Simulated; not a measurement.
# Geometry relaxation, with input and output: Ga₁₅P₁₆C (part 3 of 3)

The same run, continued: Ga₁₅P₁₆C (defect cell, 32 atoms in the cell); DFT PBE, scalar-relativistic, plane waves, PAW, spin-polarised; cutoff 420 eV, 2×2×2 k-mesh, Gaussian smearing of 0.02 eV, collinear spins. The structure derives from a Materials Project entry. It belongs to a series of runs on one base structure; here: C_Ga, charge +0, atoms relaxed at the host's cell.

### File populations.tsv, continued
```
10	Ga	1_4P	-	0.930848	0.925542
10	Ga	2_3D	-	4.993242	4.993124
11	Ga	0_4S	-	0.559849	0.554580
11	Ga	1_4P	-	0.921305	0.917664
11	Ga	2_3D	-	4.993369	4.993332
12	Ga	0_4S	-	0.558396	0.557264
12	Ga	1_4P	-	0.930848	0.925542
12	Ga	2_3D	-	4.993242	4.993124
13	Ga	0_4S	-	0.558396	0.557264
13	Ga	1_4P	-	0.930848	0.925542
13	Ga	2_3D	-	4.993242	4.993124
14	Ga	0_4S	-	0.558396	0.557264
14	Ga	1_4P	-	0.930848	0.925542
14	Ga	2_3D	-	4.993242	4.993124
15	Ga	0_4S	-	0.558396	0.557264
15	Ga	1_4P	-	0.930848	0.925542
15	Ga	2_3D	-	4.993242	4.993124
16	P	0_3S	-	0.697208	0.693645
16	P	1_3P	-	1.723612	1.686092
17	P	0_3S	-	0.682189	0.679951
17	P	1_3P	-	1.826042	1.819402
18	P	0_3S	-	0.682189	0.679951
18	P	1_3P	-	1.826042	1.819402
19	P	0_3S	-	0.682189	0.679951
19	P	1_3P	-	1.826042	1.819402
20	P	0_3S	-	0.697208	0.693645
20	P	1_3P	-	1.723612	1.686092
21	P	0_3S	-	0.682189	0.679951
21	P	1_3P	-	1.826042	1.819402
22	P	0_3S	-	0.682189	0.679951
22	P	1_3P	-	1.826042	1.819402
23	P	0_3S	-	0.697208	0.693645
23	P	1_3P	-	1.723612	1.686092
24	P	0_3S	-	0.697208	0.693645
24	P	1_3P	-	1.723612	1.686092
25	P	0_3S	-	0.682189	0.679951
25	P	1_3P	-	1.826042	1.819402
26	P	0_3S	-	0.682189	0.679951
26	P	1_3P	-	1.826042	1.819402
27	P	0_3S	-	0.682189	0.679951
27	P	1_3P	-	1.826042	1.819402
28	P	0_3S	-	0.682189	0.679951
28	P	1_3P	-	1.826042	1.819402
29	P	0_3S	-	0.682189	0.679951
29	P	1_3P	-	1.826042	1.819402
30	P	0_3S	-	0.682189	0.679951
30	P	1_3P	-	1.826042	1.819402
31	P	0_3S	-	0.682189	0.679951
31	P	1_3P	-	1.826042	1.819402
```

### Trajectory as extended XYZ (Å, eV, eV/Å), 5 frames, from step=1 to step=5
```
32
Lattice="-5.5051 -5.5051 5.5051 5.5051 5.5051 5.5051 -5.5051 5.5051 -5.5051" Properties=species:S:1:pos:R:3:forces:R:3 step=1 energy=-69094.92303
C     0.0000    2.7526    2.7526    0.0000   0.0000   0.0000
Ga    0.0000    0.0000    5.5051    0.0486   0.0580  -0.0580
Ga    2.7526    2.7526    5.5051   -0.0580  -0.0486  -0.0580
Ga   -5.5051    2.7526    2.7526    0.0000   0.0000   0.0000
Ga   -2.7526    5.5051    2.7526    0.0580  -0.0580   0.0486
Ga   -5.5051    2.7526   -2.7526    0.0000   0.0000   0.0000
Ga    0.0000    5.5051    0.0000    0.0486  -0.0580   0.0580
Ga   -2.7526    2.7526    5.5051    0.0580   0.0486  -0.0580
Ga   -5.5051    0.0000    0.0000   -0.0486  -0.0580  -0.0580
Ga   -2.7526    2.7526    0.0000    0.0580  -0.0486   0.0580
Ga    2.7526    5.5051    2.7526   -0.0580  -0.0580  -0.0486
Ga   -5.5051   -2.7526    2.7526    0.0000   0.0000   0.0000
Ga   -2.7526    0.0000    2.7526    0.0580   0.0580  -0.0486
Ga    0.0000    0.0000    0.0000   -0.0486   0.0580   0.0580
Ga   -2.7526   -2.7526    5.5051   -0.0580   0.0486   0.0580
Ga   -2.7526    5.5051   -2.7526   -0.0580   0.0580   0.0486
P     1.3763    1.3763    1.3763   -0.8947   0.8947   0.8947
P    -4.1288    4.1288   -1.3763    0.0039   0.0382   0.0039
P    -1.3763    6.8814   -1.3763   -0.0382  -0.0039   0.0039
P    -4.1288    1.3763    1.3763    0.0382  -0.0039  -0.0039
P    -1.3763    4.1288    1.3763    0.8947  -0.8947   0.8947
P     1.3763    6.8814    1.3763    0.0039  -0.0382  -0.0039
P    -4.1288   -1.3763    4.1288    0.0039   0.0039   0.0382
P    -1.3763    1.3763    4.1288    0.8947   0.8947  -0.8947
P     1.3763    4.1288    4.1288   -0.8947  -0.8947  -0.8947
P    -1.3763    1.3763   -1.3763   -0.0039  -0.0039   0.0382
P    -1.3763   -1.3763    6.8814   -0.0382   0.0039  -0.0039
P     1.3763    1.3763    6.8814    0.0039  -0.0039  -0.0382
P    -1.3763   -1.3763    1.3763   -0.0039   0.0382  -0.0039
P    -4.1288    4.1288    4.1288    0.0382   0.0039   0.0039
P    -6.8814    1.3763   -1.3763   -0.0039  -0.0382   0.0039
P    -6.8814   -1.3763    1.3763   -0.0039   0.0039  -0.0382
32
Lattice="-5.5051 -5.5051 5.5051 5.5051 5.5051 5.5051 -5.5051 5.5051 -5.5051" Properties=species:S:1:pos:R:3:forces:R:3 step=2 energy=-69095.90870
C     0.0000    2.7526    2.7526    0.0000   0.0000   0.0000
Ga   -0.0022    0.0352    5.4699    0.1196   0.0116  -0.0116
Ga    2.7174    2.7547    5.4699   -0.0116  -0.1196  -0.0116
Ga   -5.5051    2.7526    2.7526    0.0000   0.0000   0.0000
Ga   -2.7174    5.4699    2.7504    0.0116  -0.0116   0.1196
Ga   -5.5051    2.7526   -2.7526    0.0000   0.0000   0.0000
Ga   -0.0022    5.4699    0.0352    0.1196  -0.0116   0.0116
Ga   -2.7174    2.7504    5.4699    0.0116   0.1196  -0.0116
Ga   -5.5030   -0.0352   -0.0352   -0.1196  -0.0116  -0.0116
Ga   -2.7174    2.7547    0.0352    0.0116  -0.1196   0.0116
Ga    2.7174    5.4699    2.7547   -0.0116  -0.0116  -0.1196
Ga   -5.5051   -2.7526    2.7526    0.0000   0.0000   0.0000
Ga   -2.7174    0.0352    2.7547    0.0116   0.0116  -0.1196
Ga    0.0022    0.0352    0.0352   -0.1196   0.0116   0.0116
Ga   -2.7878   -2.7547    5.5403   -0.0116   0.1196   0.0116
Ga   -2.7878    5.5403   -2.7547   -0.0116   0.0116   0.1196
P     1.2636    1.4889    1.4889   -0.4902   0.4902   0.4902
P    -4.1164    4.1237   -1.3638    0.0260   0.0937   0.0260
P    -1.3712    6.8689   -1.3638   -0.0937  -0.0260   0.0260
P    -4.1339    1.3638    1.3638    0.0937  -0.0260  -0.0260
P    -1.2636    4.0162    1.4889    0.4902  -0.4902   0.4902
P     1.3887    6.8865    1.3638    0.0260  -0.0937  -0.0260
P    -4.1164   -1.3638    4.1237    0.0260   0.0260   0.0937
P    -1.2636    1.4889    4.0162    0.4902   0.4902  -0.4902
P     1.2636    4.0162    4.0162   -0.4902  -0.4902  -0.4902
P    -1.3887    1.3638   -1.3814   -0.0260  -0.0260   0.0937
P    -1.3712   -1.3638    6.8689   -0.0937   0.0260  -0.0260
P     1.3887    1.3638    6.8865    0.0260  -0.0260  -0.0937
P    -1.3887   -1.3814    1.3638   -0.0260   0.0937  -0.0260
P    -4.1339    4.1413    4.1413    0.0937   0.0260   0.0260
P    -6.8938    1.3814   -1.3638   -0.0260  -0.0937   0.0260
P    -6.8938   -1.3638    1.3814   -0.0260   0.0260  -0.0937
32
Lattice="-5.5051 -5.5051 5.5051 5.5051 5.5051 5.5051 -5.5051 5.5051 -5.5051" Properties=species:S:1:pos:R:3:forces:R:3 step=3 energy=-69096.15841
C     0.0000    2.7526    2.7526    0.0000   0.0000   0.0000
Ga    0.0230    0.0725    5.4326    0.0616   0.0016  -0.0016
Ga    2.6801    2.7295    5.4326   -0.0016  -0.0616  -0.0016
Ga   -5.5051    2.7526    2.7526    0.0000   0.0000   0.0000
Ga   -2.6801    5.4326    2.7756    0.0016  -0.0016   0.0616
Ga   -5.5051    2.7526   -2.7526    0.0000   0.0000   0.0000
Ga    0.0230    5.4326    0.0725    0.0616  -0.0016   0.0016
Ga   -2.6801    2.7756    5.4326    0.0016   0.0616  -0.0016
Ga   -5.5281   -0.0725   -0.0725   -0.0616  -0.0016  -0.0016
Ga   -2.6801    2.7295    0.0725    0.0016  -0.0616   0.0016
Ga    2.6801    5.4326    2.7295   -0.0016  -0.0016  -0.0616
Ga   -5.5051   -2.7526    2.7526    0.0000   0.0000   0.0000
Ga   -2.6801    0.0725    2.7295    0.0016   0.0016  -0.0616
Ga   -0.0230    0.0725    0.0725   -0.0616   0.0016   0.0016
Ga   -2.8251   -2.7295    5.5776   -0.0016   0.0616   0.0016
Ga   -2.8251    5.5776   -2.7295   -0.0016   0.0016   0.0616
P     1.1512    1.6014    1.6014    0.2485  -0.2485  -0.2485
P    -4.0916    4.1182   -1.3390   -0.0437   0.0047  -0.0437
P    -1.3656    6.8442   -1.3390   -0.0047   0.0437  -0.0437
P    -4.1395    1.3390    1.3390    0.0047   0.0437   0.0437
P    -1.1512    3.9037    1.6014   -0.2485   0.2485  -0.2485
P     1.4135    6.8921    1.3390   -0.0437  -0.0047   0.0437
P    -4.0916   -1.3390    4.1182   -0.0437  -0.0437   0.0047
P    -1.1512    1.6014    3.9037   -0.2485  -0.2485   0.2485
P     1.1512    3.9037    3.9037    0.2485   0.2485   0.2485
P    -1.4135    1.3390   -1.3869    0.0437   0.0437   0.0047
P    -1.3656   -1.3390    6.8442   -0.0047  -0.0437   0.0437
P     1.4135    1.3390    6.8921   -0.0437   0.0437  -0.0047
P    -1.4135   -1.3869    1.3390    0.0437   0.0047   0.0437
P    -4.1395    4.1661    4.1661    0.0047  -0.0437  -0.0437
P    -6.9186    1.3869   -1.3390    0.0437  -0.0047  -0.0437
P    -6.9186   -1.3390    1.3869    0.0437  -0.0437  -0.0047
32
Lattice="-5.5051 -5.5051 5.5051 5.5051 5.5051 5.5051 -5.5051 5.5051 -5.5051" Properties=species:S:1:pos:R:3:forces:R:3 step=4 energy=-69096.20276
C     0.0000    2.7526    2.7526    0.0000   0.0000   0.0000
Ga    0.0293    0.0636    5.4415   -0.0174   0.0104  -0.0104
Ga    2.6890    2.7233    5.4415   -0.0104   0.0174  -0.0104
Ga   -5.5051    2.7526    2.7526    0.0000   0.0000   0.0000
Ga   -2.6890    5.4415    2.7818    0.0104  -0.0104  -0.0174
Ga   -5.5051    2.7526   -2.7526    0.0000   0.0000   0.0000
Ga    0.0293    5.4415    0.0636   -0.0174  -0.0104   0.0104
Ga   -2.6890    2.7818    5.4415    0.0104  -0.0174  -0.0104
Ga   -5.5344   -0.0636   -0.0636    0.0174  -0.0104  -0.0104
Ga   -2.6890    2.7233    0.0636    0.0104   0.0174   0.0104
Ga    2.6890    5.4415    2.7233   -0.0104  -0.0104   0.0174
Ga   -5.5051   -2.7526    2.7526    0.0000   0.0000   0.0000
Ga   -2.6890    0.0636    2.7233    0.0104   0.0104   0.0174
Ga   -0.0293    0.0636    0.0636    0.0174   0.0104   0.0104
Ga   -2.8161   -2.7233    5.5687   -0.0104  -0.0174   0.0104
Ga   -2.8161    5.5687   -2.7233   -0.0104   0.0104  -0.0174
P     1.1806    1.5720    1.5720   -0.0061   0.0061   0.0061
P    -4.0978    4.1151   -1.3453    0.0012   0.0059   0.0012
P    -1.3626    6.8504   -1.3453   -0.0059  -0.0012   0.0012
P    -4.1425    1.3453    1.3453    0.0059  -0.0012  -0.0012
P    -1.1806    3.9331    1.5720    0.0061  -0.0061   0.0061
P     1.4073    6.8951    1.3453    0.0012  -0.0059  -0.0012
P    -4.0978   -1.3453    4.1151    0.0012   0.0012   0.0059
P    -1.1806    1.5720    3.9331    0.0061   0.0061  -0.0061
P     1.1806    3.9331    3.9331   -0.0061  -0.0061  -0.0061
P    -1.4073    1.3453   -1.3900   -0.0012  -0.0012   0.0059
P    -1.3626   -1.3453    6.8504   -0.0059   0.0012  -0.0012
P     1.4073    1.3453    6.8951    0.0012  -0.0012  -0.0059
P    -1.4073   -1.3900    1.3453   -0.0012   0.0059  -0.0012
P    -4.1425    4.1599    4.1599    0.0059   0.0012   0.0012
P    -6.9124    1.3900   -1.3453   -0.0012  -0.0059   0.0012
P    -6.9124   -1.3453    1.3900   -0.0012   0.0012  -0.0059
32
Lattice="-5.5051 -5.5051 5.5051 5.5051 5.5051 5.5051 -5.5051 5.5051 -5.5051" Properties=species:S:1:pos:R:3:forces:R:3 step=5 energy=-69096.20276
C     0.0000    2.7526    2.7526    0.0000   0.0000   0.0000
Ga    0.0293    0.0636    5.4415   -0.0174   0.0104  -0.0104
Ga    2.6890    2.7233    5.4415   -0.0104   0.0174  -0.0104
Ga   -5.5051    2.7526    2.7526    0.0000   0.0000   0.0000
Ga   -2.6890    5.4415    2.7818    0.0104  -0.0104  -0.0174
Ga   -5.5051    2.7526   -2.7526    0.0000   0.0000   0.0000
Ga    0.0293    5.4415    0.0636   -0.0174  -0.0104   0.0104
Ga   -2.6890    2.7818    5.4415    0.0104  -0.0174  -0.0104
Ga   -5.5344   -0.0636   -0.0636    0.0174  -0.0104  -0.0104
Ga   -2.6890    2.7233    0.0636    0.0104   0.0174   0.0104
Ga    2.6890    5.4415    2.7233   -0.0104  -0.0104   0.0174
Ga   -5.5051   -2.7526    2.7526    0.0000   0.0000   0.0000
Ga   -2.6890    0.0636    2.7233    0.0104   0.0104   0.0174
Ga   -0.0293    0.0636    0.0636    0.0174   0.0104   0.0104
Ga   -2.8161   -2.7233    5.5687   -0.0104  -0.0174   0.0104
Ga   -2.8161    5.5687   -2.7233   -0.0104   0.0104  -0.0174
P     1.1806    1.5720    1.5720   -0.0059   0.0059   0.0059
P    -4.0978    4.1151   -1.3453    0.0012   0.0059   0.0012
P    -1.3626    6.8504   -1.3453   -0.0059  -0.0012   0.0012
P    -4.1425    1.3453    1.3453    0.0059  -0.0012  -0.0012
P    -1.1806    3.9331    1.5720    0.0059  -0.0059   0.0059
P     1.4073    6.8951    1.3453    0.0012  -0.0059  -0.0012
P    -4.0978   -1.3453    4.1151    0.0012   0.0012   0.0059
P    -1.1806    1.5720    3.9331    0.0059   0.0059  -0.0059
P     1.1806    3.9331    3.9331   -0.0059  -0.0059  -0.0059
P    -1.4073    1.3453   -1.3900   -0.0012  -0.0012   0.0059
P    -1.3626   -1.3453    6.8504   -0.0059   0.0012  -0.0012
P     1.4073    1.3453    6.8951    0.0012  -0.0012  -0.0059
P    -1.4073   -1.3900    1.3453   -0.0012   0.0059  -0.0012
P    -4.1425    4.1599    4.1599    0.0059   0.0012   0.0012
P    -6.9124    1.3900   -1.3453   -0.0012  -0.0059   0.0012
P    -6.9124   -1.3453    1.3900   -0.0012   0.0012  -0.0059
```

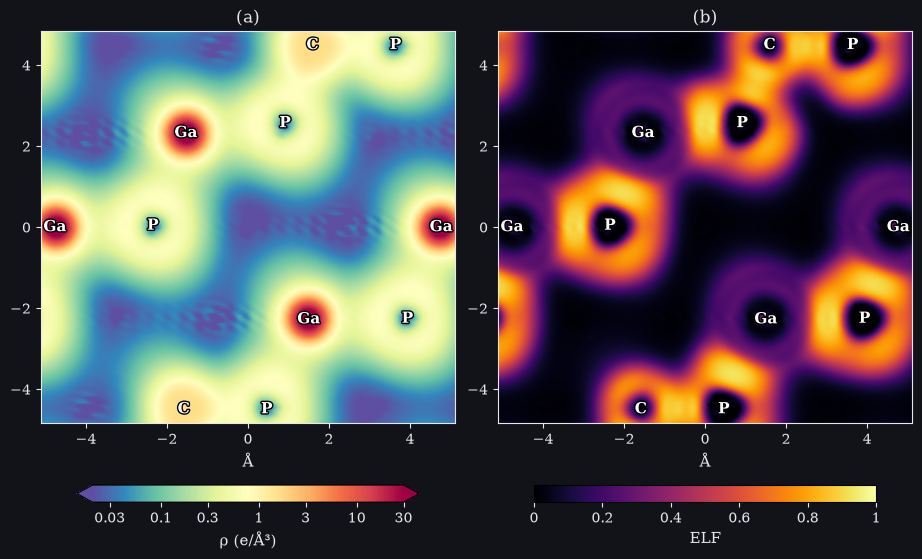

Figure 1. (a) valence electron density; (b) electron localisation function on the (101̄) plane of the calculation cell. Atoms in the plane: C, Ga and P. Ga–P (2.41 Å): the density is about 0.48 e/Å³ at the midpoint; the ELF is about 0.75 at the midpoint. The density dies away to nearly zero in the voids. The fields are those of the smooth PAW valence density.

### Key numbers

```tsv
quantity	value
outcome	converged
electrons treated	279
free energy	−69096.2028 eV
Fermi energy	7.825 eV
gap on the k-point mesh	none (metallic)
net moment of the cell	0.50 μB
integrated absolute moment	0.52 μB
final volume	667.36 Å³
largest force (length of the vector) at the end	0.023 eV/Å
wall time	63 s (CPU time 8.2 min)
peak memory	2.4 GiB
```

Hardware used: 8 threads of Arm Neoverse V2. The machine was shared with other jobs. The program was a development build.
